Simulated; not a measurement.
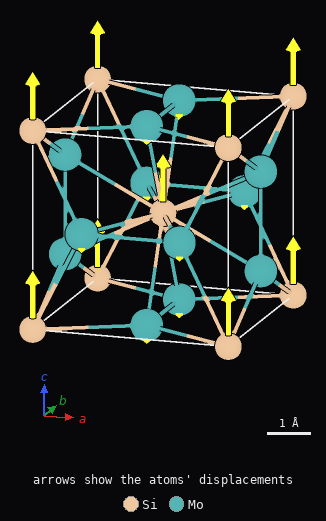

Lattice vibrations of solid SiMo$_{3}$, space group Pm-3n (No. 223), at the zone centre. The optical levels lie at 148 (×3), 193 (×3), 199 (×3), 216 (×3), 285, 297 (×2), 318 (×3), 339 (×3) cm⁻¹. One mode is drawn. The yellow arrows are the displacements of the atoms (eigenvector over the root of the mass), of arbitrary overall length and sign. Style: ball-and-stick. Shown: the cell of the calculation, slightly off an axis.

Computed with DFT PBEsol, scalar-relativistic, plane waves, PAW. Set-up: plane-wave cutoff 420 eV; k-point mesh 8 × 8 × 8; occupations gaussian; smearing width 0.15 eV; no spin polarisation.

To which level does it belong?

The level at 318 cm⁻¹. This is the T₁u mode (triply degenerate; one member of the set is drawn), optical level 7 of 8, counted from below, infrared-active by symmetry. All motion is along c; the kinetic energy is shared as Si 89 %, Mo 11 %. The crystal is a metal, so free carriers screen the infrared response.

Cost: the PBEsol phonon run behind this took 5.3 min on 2 threads of AMD EPYC (Zen 3), with a peak memory of 1.3 GiB. Launch command: `dft run input.yaml --threads 2 --pin off --max-ram 5120MiB --backend cpu --events-out ev --progress --plain --runs-dir out`. The host was shared, and the program was a development build.
